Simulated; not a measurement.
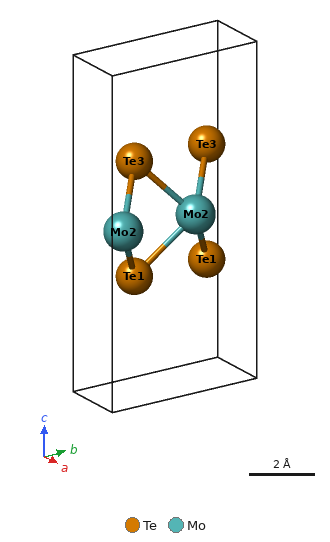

The input geometry of run 1 (ball-and-stick view of the 1 × 2 repeat of the cell, with the vacuum cut short, seen slightly off an axis; atoms are numbered from 1 in the order of the input).

**MoTe2: one change and its effect**

System: MoTe2 (slab, 3 atoms in the cell).
Method of run 1: DFT PBE+D3(BJ), scalar-relativistic, plane waves, PAW, PAW set soft_1, no spin polarisation.

The structure derives from an entry of the Crystallography Open Database. Text and figures count atoms from 1; the logs count them from 0 in places.

## The input, run 1
```yaml
crystal:
  lattice:
    - [3.5038817003, 0.0, 0.0]
    - [-1.7519408501, 3.0344505643, 0.0]
    - [0.0, 0.0, 24.767719909]
  atoms:
    - { symbol: Te, position: [0.3333333333, 0.6666666667, 0.1816881011] }
    - { symbol: Mo, position: [0.6666666667, 0.3333333333, 0.2550468917] }
    - { symbol: Te, position: [0.3333333333, 0.6666666667, 0.3284056823] }
basis:
  ecutwfc: 420
kpoints:
  mp_grid: { grid: [9, 9, 1] }
hamiltonian:
  xc: pbe
  pseudopotentials: { kind: paw, paw: { folder: soft_1 } }
  dispersion: d3bj
scf:
  occupations: { method: gaussian, width: 0.05 }
output:
  forces: true
  eigenvalues: true
efield:
  axis: 3
  dipole_correction: true
  ramp_width: 0.04
```

Command:
```bash
dft run input.yaml --threads 1 --pin off --max-ram 3072MiB --backend cpu --events-out ev --progress --plain --runs-dir out
```

Hardware: 1 thread of Intel Xeon (Granite Rapids), 32 GiB of memory available, shared host.

## Output, shortened to warnings, some set-up lines, iterations and results (run 1)
```
Basis set: ecut = 420 eV, 5141 PW (Γ), exchange–correlation on 48×48×360 points (8 copies of the dense FFT grid, shifted against one another)
Symmetry: 6 space group operations
k-points: 12 of 81 (time reversal used)
Initial density: superposition of atomic densities (neutral atoms: chi_scale 0, normalization atom)
[...]
SCF iter   1: F=—  HF=-18918.787464 eV  |F-HF|=—  |Δ(HF+E_count)|=         —  Δρ=2.60e-2  dr2=2.43e0  ethr=3.10e-3  p=-0.000 e·Å  D=-1.30e-8 V/Å  ΔV_dip=0.00 eV  …
SCF iter   2: F=—  HF=-18918.653026 eV  |F-HF|=—  |Δ(HF+E_count)|=   1.34e-1  Δρ=2.42e-2  dr2=4.33e0  ethr=3.10e-3  p=-0.000 e·Å  D=-1.32e-4 V/Å  ΔV_dip=0.00 eV  …
SCF iter   3: F=—  HF=-18918.495598 eV  |F-HF|=—  |Δ(HF+E_count)|=   1.57e-1  Δρ=1.82e-2  dr2=3.07e0  ethr=3.10e-3  p=0.000 e·Å  D=2.15e-4 V/Å  ΔV_dip=-0.01 eV  …
SCF iter   4: F=—  HF=-18918.200991 eV  |F-HF|=—  |Δ(HF+E_count)|=   2.95e-1  Δρ=8.99e-3  dr2=5.46e-1  ethr=3.10e-3  p=-0.000 e·Å  D=-7.42e-5 V/Å  ΔV_dip=0.00 eV  …
SCF iter   5: F=—  HF=-18918.143525 eV  |F-HF|=—  |Δ(HF+E_count)|=   5.75e-2  Δρ=1.38e-3  dr2=1.01e-2  ethr=1.19e-3  p=0.003 e·Å  D=2.06e-3 V/Å  ΔV_dip=-0.05 eV  …
SCF iter   6: F=—  HF=-18918.148963 eV  |F-HF|=—  |Δ(HF+E_count)|=   5.44e-3  Δρ=1.21e-3  dr2=6.50e-2  ethr=2.19e-5  p=-0.017 e·Å  D=-1.19e-2 V/Å  ΔV_dip=0.30 eV  …
SCF iter   7: F=—  HF=-18918.142829 eV  |F-HF|=—  |Δ(HF+E_count)|=   6.13e-3  Δρ=2.14e-4  dr2=6.59e-4  ethr=2.19e-5  p=-0.002 e·Å  D=-1.20e-3 V/Å  ΔV_dip=0.03 eV  …
SCF iter   8: F=—  HF=-18918.142780 eV  |F-HF|=—  |Δ(HF+E_count)|=   4.93e-5  Δρ=6.19e-5  dr2=2.90e-5  ethr=1.43e-6  p=-0.000 e·Å  D=-1.27e-4 V/Å  ΔV_dip=0.00 eV  …
SCF iter   9: F=—  HF=-18918.142799 eV  |F-HF|=—  |Δ(HF+E_count)|=   1.87e-5  Δρ=1.31e-5  dr2=1.01e-6  ethr=6.29e-8  p=-0.000 e·Å  D=-6.95e-5 V/Å  ΔV_dip=0.00 eV  …
SCF iter  10: F=-18918.142799 eV  HF=-18918.142799 eV  |F-HF|=6.63e-8  |Δ(HF+E_count)|=   1.19e-7  Δρ=4.37e-6  dr2=8.58e-8  ethr=2.17e-10  p=0.000 e·Å  D=1.76e-5 V/Å  …
SCF 1 converged in 10 iterations: F = -18918.142799 eV  dr2 = 8.58e-8
SCF converged after 10 iterations
Free energy (F): -18918.142799 eV
Harris-Foulkes:  -18918.142799 eV  (|F-HF|=6.63e-8)
Internal energy: -18918.142799 eV  (E = F + TS)
E sigma→0 (E₀):  -18918.142799 eV
Fermi energy:    0.646799 eV
Dipole field:    D = -0.000036 V/Å  (p = -0.000053 e·Å, saw-weighted, corrected)
Work function:   Φ+ = 4.2305 eV   Φ− = 4.2296 eV
Levels:          The Fermi level and band energies are counted from a zero that moves with the ramp; work functions are not
--- Per-component energies (eV) ---
  E_band       = -1135.391487
  E_kinetic    = 767.818564
  E_local      = -48660.603885  (includes V_loc(G=0)·N_el)
  E_nonlocal   = 282.606285
  E_hartree    = 23926.428242
  E_xc         = -420.928532
  E_vxc        = -423.344498  (∫ρ·V_xc dr)
  E_paw        = -12556.337182  (= ΣΔE_a)
  E_vpaw       = -954.720947  (= ΣTr[D̂ρ^β])
  E_aug_tail   = 0.000233  (compensation charges beyond the density's cutoff)
  E_efield     = 0.000000  (sawtooth field / dipole correction)
  E_vefield    = 0.000000  (∫n·V_field dr)
  E_ewald      = 17744.076138
  E_disp       = -1.202662  (pairwise vdW)
  E_smearing   = -0.000000  (= −TS)
  E_closure    = -0.000000  (closes the sum)
  Σ components = -18918.142799   (vs F -18918.142799, Δ=0.00e0)
--- Forces (eV/Å), atoms counted from 1 ---
  atom   1  Te     0.00000000     0.00000000    -0.00022751
  atom   2  Mo    -0.00000000    -0.00000000    -0.00002017
  atom   3  Te     0.00000000     0.00000000     0.00027356
  max |Σ_I F_I| component: 2.59e-5 eV/Å
```

For run 2 the input was changed thus:
```diff
+  mixing: { algorithm: anderson, beta: 0.005, ndim: 1 }
+  max_iter: 50
```

What does this change do to the results?

Both reach the same energy, so the change doesn't alter the result. The SCF takes 38 iterations against 10. On the same kind of shared host run 2 took about 4.7 times as long.

## Output, shortened to warnings, some set-up lines, iterations and results (run 2)
```
Basis set: ecut = 420 eV, 5141 PW (Γ), exchange–correlation on 48×48×360 points (8 copies of the dense FFT grid, shifted against one another)
Symmetry: 6 space group operations
k-points: 12 of 81 (time reversal used)
Initial density: superposition of atomic densities (neutral atoms: chi_scale 0, normalization atom)
[...]
SCF iter   1: F=—  HF=-18918.787464 eV  |F-HF|=—  |Δ(HF+E_count)|=         —  Δρ=2.60e-2  dr2=2.43e0  ethr=3.10e-3  p=-0.000 e·Å  D=-1.30e-8 V/Å  ΔV_dip=0.00 eV  …
SCF iter   2: F=—  HF=-18918.773583 eV  |F-HF|=—  |Δ(HF+E_count)|=   1.39e-2  Δρ=2.58e-2  dr2=2.39e0  ethr=3.10e-3  p=-0.000 e·Å  D=-5.43e-7 V/Å  ΔV_dip=0.00 eV  …
SCF iter   3: F=—  HF=-18918.761140 eV  |F-HF|=—  |Δ(HF+E_count)|=   1.24e-2  Δρ=2.55e-2  dr2=2.34e0  ethr=3.10e-3  p=-0.000 e·Å  D=-4.90e-7 V/Å  ΔV_dip=0.00 eV  …
SCF iter   4: F=—  HF=-18918.749301 eV  |F-HF|=—  |Δ(HF+E_count)|=   1.18e-2  Δρ=2.53e-2  dr2=2.29e0  ethr=3.10e-3  p=-0.000 e·Å  D=-4.52e-7 V/Å  ΔV_dip=0.00 eV  …
SCF iter   5: F=—  HF=-18918.738052 eV  |F-HF|=—  |Δ(HF+E_count)|=   1.12e-2  Δρ=2.50e-2  dr2=2.24e0  ethr=3.10e-3  p=-0.000 e·Å  D=-4.32e-7 V/Å  ΔV_dip=0.00 eV  …
[... 29 lines ...]
SCF iter  35: F=—  HF=-18918.142812 eV  |F-HF|=—  |Δ(HF+E_count)|=   5.91e-4  Δρ=6.76e-5  dr2=5.56e-5  ethr=2.17e-6  p=-0.000 e·Å  D=-8.72e-6 V/Å  ΔV_dip=0.00 eV  …
SCF iter  36: F=—  HF=-18918.142800 eV  |F-HF|=—  |Δ(HF+E_count)|=   1.19e-5  Δρ=2.78e-5  dr2=3.06e-6  ethr=1.21e-7  p=0.000 e·Å  D=2.48e-5 V/Å  ΔV_dip=-0.00 eV  …
SCF iter  37: F=-18918.142799 eV  HF=-18918.142799 eV  |F-HF|=6.15e-8  |Δ(HF+E_count)|=   8.17e-7  Δρ=3.83e-6  dr2=7.22e-8  ethr=2.17e-10  p=-0.000 e·Å  D=-9.44e-7 V/Å  …
SCF iter  38: F=-18918.142799 eV  HF=-18918.142799 eV  |F-HF|=6.16e-8  |Δ(HF+E_count)|=  7.28e-12  Δρ=3.83e-6  dr2=7.24e-8  ethr=1.57e-10  p=-0.000 e·Å  D=-9.11e-7 V/Å  …
SCF 1 converged in 38 iterations: F = -18918.142799 eV  dr2 = 7.24e-8
SCF converged after 38 iterations
Free energy (F): -18918.142799 eV
Harris-Foulkes:  -18918.142799 eV  (|F-HF|=6.16e-8)
Internal energy: -18918.142799 eV  (E = F + TS)
E sigma→0 (E₀):  -18918.142799 eV
Fermi energy:    0.646682 eV
Dipole field:    D = 0.000012 V/Å  (p = 0.000018 e·Å, saw-weighted, corrected)
Work function:   Φ+ = 4.2299 eV   Φ− = 4.2302 eV
Levels:          The Fermi level and band energies are counted from a zero that moves with the ramp; work functions are not
--- Per-component energies (eV) ---
  E_band       = -1135.396035
  E_kinetic    = 767.817602
  E_local      = -48660.615671  (includes V_loc(G=0)·N_el)
  E_nonlocal   = 282.604905
  E_hartree    = 23926.441686
  E_xc         = -420.928642
  E_vxc        = -423.344646  (∫ρ·V_xc dr)
  E_paw        = -12556.336388  (= ΣΔE_a)
  E_vpaw       = -954.720697  (= ΣTr[D̂ρ^β])
  E_aug_tail   = 0.000233  (compensation charges beyond the density's cutoff)
  E_efield     = 0.000000  (sawtooth field / dipole correction)
  E_vefield    = 0.000000  (∫n·V_field dr)
  E_ewald      = 17744.076138
  E_disp       = -1.202662  (pairwise vdW)
  E_smearing   = -0.000000  (= −TS)
  E_closure    = -0.000000  (closes the sum)
  Σ components = -18918.142799   (vs F -18918.142799, Δ=0.00e0)
--- Forces (eV/Å), atoms counted from 1 ---
  atom   1  Te     0.00000000     0.00000000    -0.00032177
  atom   2  Mo     0.00000000    -0.00000000    -0.00001534
  atom   3  Te     0.00000000     0.00000000     0.00032831
  max |Σ_I F_I| component: 8.80e-6 eV/Å
```

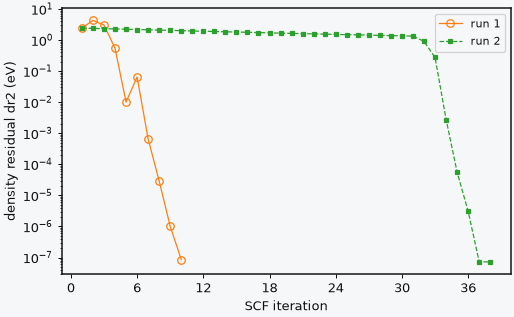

Convergence of the two runs: density residual dr2 against the SCF iteration. Run 1 takes 10 iterations in all, and run 2 takes 38.

## The two runs side by side

| quantity | run 1 | run 2 |
| --- | --- | --- |
| outcome | converged | converged |
| free energy per atom (eV) | −6306.0476 | −6306.0476 |
| gap on the mesh (eV) | 1.19 | 1.19 |
| work function (eV) | 4.23 | – |
| largest force (eV/Å) | 0.000 | 0.000 |
| SCF iterations | 10 | 38 |
| irreducible k-points | 12 | 12 |
| plane waves at Γ | 5141 | 5141 |
| wall time (shared host) | 5 s | 23 s |

For run 2: The input was spoiled on purpose: mixing far too weak (`scf.mixing`). It hardly changed the energy here: the run converged to that of the sound run within 1 meV per atom.
